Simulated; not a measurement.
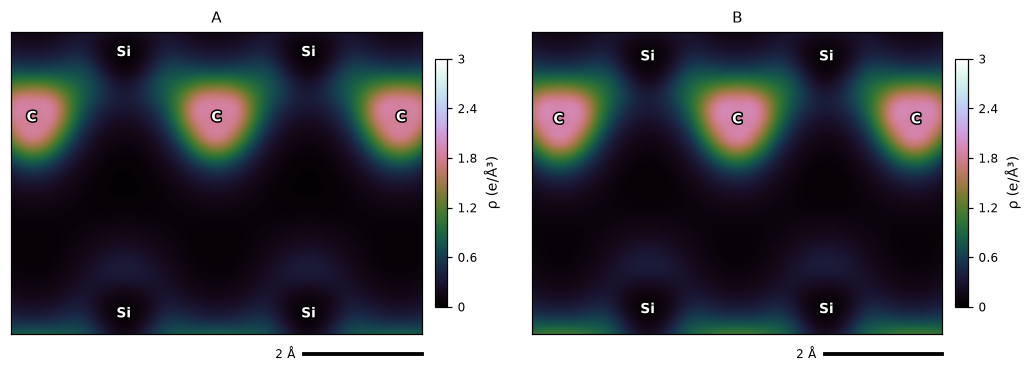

SiC. The valence pseudo-density of two cells that differ in size, on the (11̄0) plane of each (indices in the axes of the calculation cell), at one length scale and on one colour scale; one has 9.9 and the other 11.0 Å³ an atom.

These are results of an electronic-structure code, Kohn-Sham DFT of a periodic cell, BLYP with D4, built-in PAW, not measurements.

The larger cell:

```xyz
2
Lattice="0.0000 2.2217 2.2217 2.2217 0.0000 2.2217 2.2217 2.2217 0.0000" Properties=species:S:1:pos:R:3 pbc="T T T"
Si    0.0000    0.0000    0.0000
C     3.3326    3.3326    3.3326
```

The smaller cell: a = 3.040 Å, b = 3.040 Å, c = 3.040 Å, α = 60.00°, β = 60.00°, γ = 60.00°.

Q: Which is the denser cell? Describe the effect of the change.

A: Panel B is the smaller cell, by 9 % in volume. From the larger cell to the smaller, the shortest Si–C contact goes from 1.92 to 1.86 Å, and the density at its midpoint from 0.85 to 0.93 e/Å³; the pressure goes from −12 to 8 GPa; the Kohn–Sham gap goes from 1.7 eV to 1.7 eV.

Run times: two timed runs behind this (BLYP+D4 single point; inputs of 2 atoms) needed 0.94 s of wall time each, on 2 threads of Intel Xeon at 2.6 GHz (Ice Lake). The hosts were shared, so the times are rough. The program was a development build.
